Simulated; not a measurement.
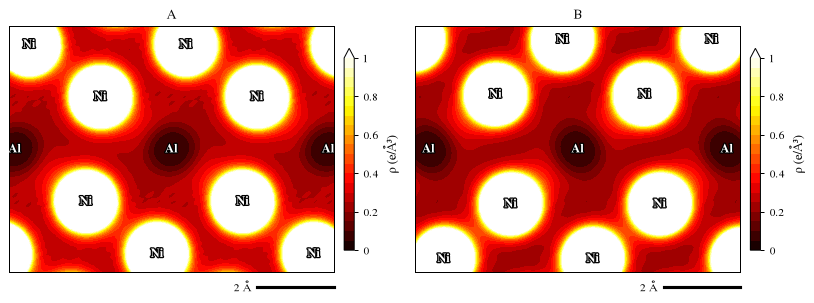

AlNi₃. The valence charge density (pseudo) of two cells that differ in size and shape, on the (101̄) plane of each (indices in the axes of the calculation cell), at one length scale and on one colour scale; one has 10.3 and the other 11.8 Å³ an atom.

Computed with DFT PBEsol, scalar-relativistic, plane waves, PAW.

The larger cell:

```xyz
4
Lattice="-0.2723 2.7416 2.7416 2.7416 -0.2723 2.7416 2.7416 2.7416 -0.2723" Properties=species:S:1:pos:R:3 pbc="T T T"
Al    2.6055    2.6055    2.6055
Ni    1.3027    1.3027    1.3027
Ni    0.0000    0.0000    0.0000
Ni    3.9082    3.9082    3.9082
```

The smaller cell: a = 4.082 Å, b = 4.082 Å, c = 4.082 Å, α = 53.71°, β = 53.71°, γ = 53.71°.

Which panel shows the smaller cell, and what does the compression change?

Answer. Panel A is the smaller cell, by 13 % in volume. From the larger cell to the smaller, the shortest Ni–Ni contact goes from 2.26 to 2.30 Å; Al–Ni goes from 2.26 to 2.30 Å, and the density at its midpoint from 0.42 to 0.39 e/Å³; the pressure goes from −8 to 20 GPa.

PAW datasets: the set soft_1.

Run times: of two timed runs behind this (PBEsol single point; inputs of 4 atoms), the shorter needed 9.9 s of wall time and the longer 11 s, on 4 threads of AMD EPYC 7R43 (Zen 3). The hosts were shared, so the times are rough. The program was a development build.
